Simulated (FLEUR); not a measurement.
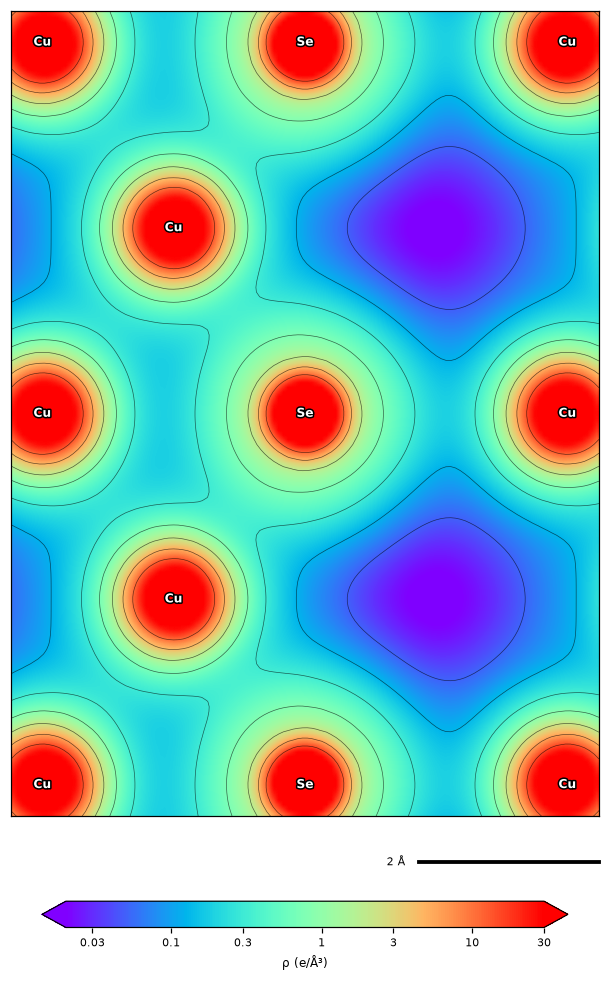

*Cu2Se. Total electron density on the (110) plane of the conventional cell.*

Space group F-43m; spin-polarised.

Theory: FLEUR Kohn-Sham DFT of a periodic cell, PW91, DFT+U, all-electron (FLEUR).

> What does the map show?

The plane passes through Se and Cu nuclei. Cu–Se (2.53 Å): ρ at the midpoint is about 0.38 e/Å³. Cu–Se (2.92 Å): ρ is about 0.2 e/Å³ halfway. Between the atoms the lowest density in this plane is 0.02 e/Å³.

Timing: the PW91+U single point behind this (3 atoms in its input) needed 1.9 min of wall time on one thread of Arm Neoverse V1. Launch command: `inpgen -f crystal.txt -profile fastHighL; fleur_MPI`. The host was shared with other jobs.
